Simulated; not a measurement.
Start from this file.

```
CELL_PARAMETERS angstrom
3.31374 0.00000 0.00000
0.00000 3.31374 0.00000
0.00000 0.00000 3.31374
ATOMIC_POSITIONS crystal
Zr 0.50000 0.50000 0.50000
Ru 0.00000 0.00000 0.00000
```

Say what kind of structure these coordinates give.

Answer. It has the composition ZrRu. It belongs to space group Pm-3m (No. 221) and has a primitive cubic lattice. It adopts the structure known as caesium chloride (CsCl, B2) type. The cell has 2 atoms, namely 1 Zr, 1 Ru. The coordination shell of Zr holds eight Ru in a cubic arrangement at 2.87 Å. The neighbours of Ru are eight Zr in a cubic arrangement at 2.87 Å. Some metal-metal contacts may not be counted. The bonds build a three-dimensional framework.

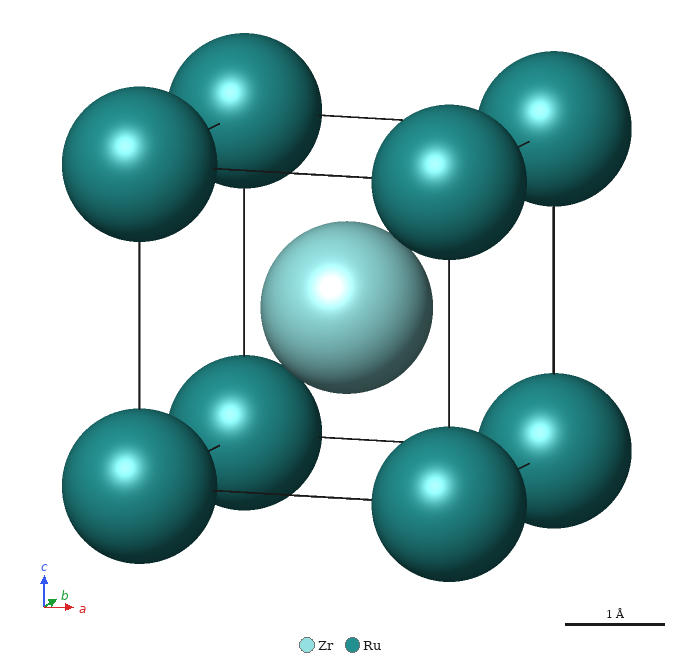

This spheres-only model is shown slightly off an axis. The conventional unit cell is drawn as a box.

Starting structure: a structure as deposited in the Crystallography Open Database. The cell was then strained or its atoms displaced on purpose. It was run through an electronic-structure code as a DFT input.

At this level of theory the cell isn't at rest (stretched, at -13 GPa), so its distances can differ from those at equilibrium, the more so the softer the solid.

Cost: the run behind this (2 atoms in its input) took 14 s of wall time on one thread of Intel Xeon Platinum 8488C (Sapphire Rapids), with a peak memory of 0.56 GiB. Launch command: `dft run input.yaml --threads 1 --pin off --max-ram 3072MiB --backend cpu --events-out ev --progress --plain --runs-dir out`. The host was shared with other jobs. The program was a development build.
